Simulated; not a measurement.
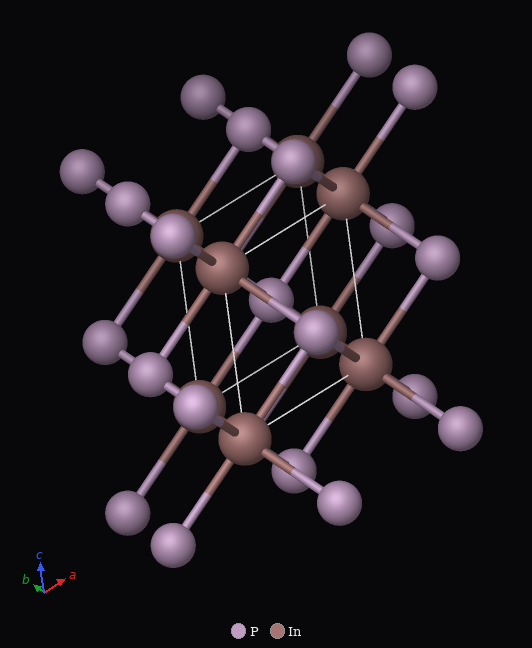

Crystal structure, ball-and-stick style, seen slightly off an axis. Thin lines show the simulation cell, with boundary atoms drawn in all their periodic places. Some atoms of the next cells are drawn as well.

```
CELL_PARAMETERS angstrom
0.00000 2.83241 2.83241
2.83241 0.00000 2.83241
2.83241 2.83241 0.00000
ATOMIC_POSITIONS crystal
P 0.50000 0.50000 0.50000
In 0.00000 0.00000 0.00000
```

The numbers come from an electronic-structure code, DFT, PAW plane waves, PBEsol, using wavefunction cutoff 420 eV, a 10×10×10 grid in reciprocal space, Fermi-Dirac smearing of 0.1 eV, no spin polarisation.

### How are the electrons shared out in a Bader analysis?

In +0.81 e; P -0.81 e.

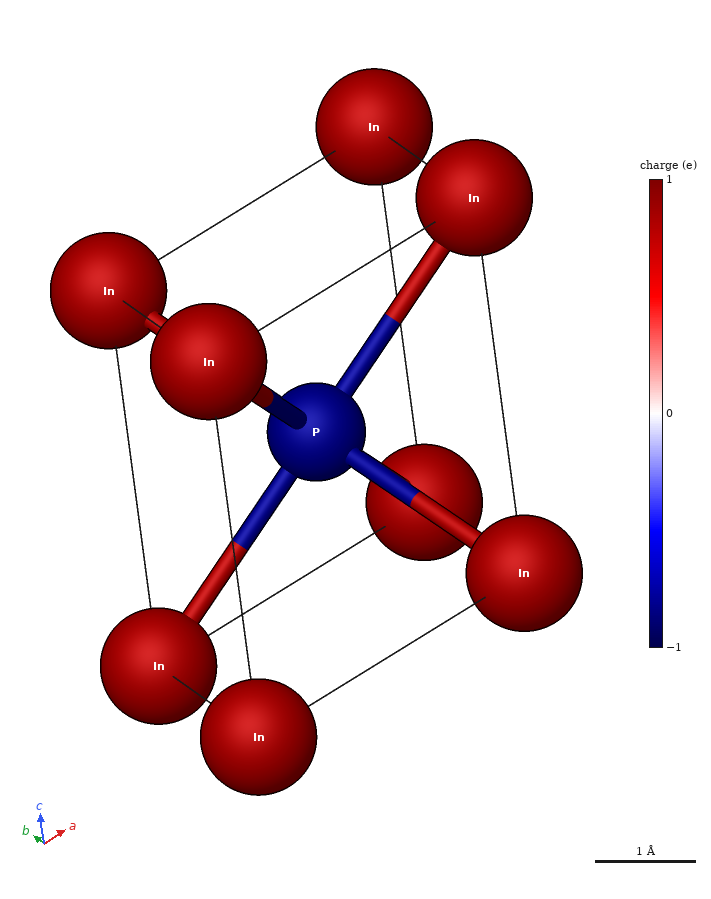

The atoms coloured by those charges.

This is a structure as deposited in the Crystallography Open Database, scaled to 97.6 % of the listed volume, not relaxed. It went into a calculation with the program.

At this level of theory the cell isn't at rest (stretched, at -7 GPa), so its distances can differ from those at equilibrium, the more so the softer the solid.

Time and hardware: the run behind this (2 atoms in its input) needed 11 s of wall time on one thread (processor not recorded). The program was a development build.
